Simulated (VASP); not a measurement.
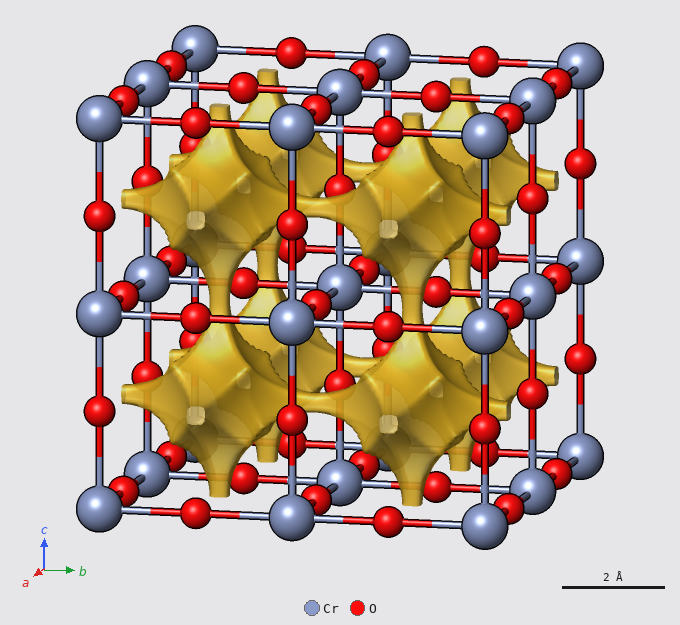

The yellow surface encloses the points that the centre of a probe sphere of radius 0.50 Å can occupy in SrCrO₃ (Pm-3m), computed on a grid of about 0.11 Å (2×2×2 cells shown, view slightly off an axis; pale faces close the region where the box cuts it).

Atoms are hard spheres with Shannon crystal radii (six-coordinate where tabulated): Cr 0.69 Å, O 1.26 Å. The Sr atoms were taken out first, so the holes are those of the remaining framework.

Source of the atomic positions: a cell listed in the Materials Project, as set up for an electronic-structure calculation.

```
Sr Cr O
1.0
     3.89320    0.00000    0.00000
     0.00000    3.89320    0.00000
     0.00000    0.00000    3.89320
Sr Cr O
1 1 3
Direct
  0.50000 0.50000 0.50000
  0.00000 0.00000 0.00000
  0.00000 0.00000 0.50000
  0.00000 0.50000 0.00000
  0.50000 0.00000 0.00000
```

Question: Do these regions connect?

Answer: Where they connect, they form a three-dimensional network.

Question: What share of the cell can the probe's centre reach?

Answer: About 13 % of the volume (7.7 Å³ of 59.0 Å³).

Question: Give the largest included and the largest free sphere.

Answer: The largest sphere that fits anywhere has a diameter of 2.99 Å; the largest that can travel through the crystal, about 1.4 Å.

Question: How does the connectivity change as the probe shrinks?

Answer: Below a radius of about 0.69 Å the space forms a three-dimensional network. These are grid estimates, good to about 0.05 Å.

Timing: the PBE single point behind this (5 atoms in its input) took 50 s of wall time on one MPI rank of AMD EPYC 9R45 (Zen 5). Launch command: `mpirun -np 1 vasp_std > vasp.out`. The host was shared, so the time is rough.
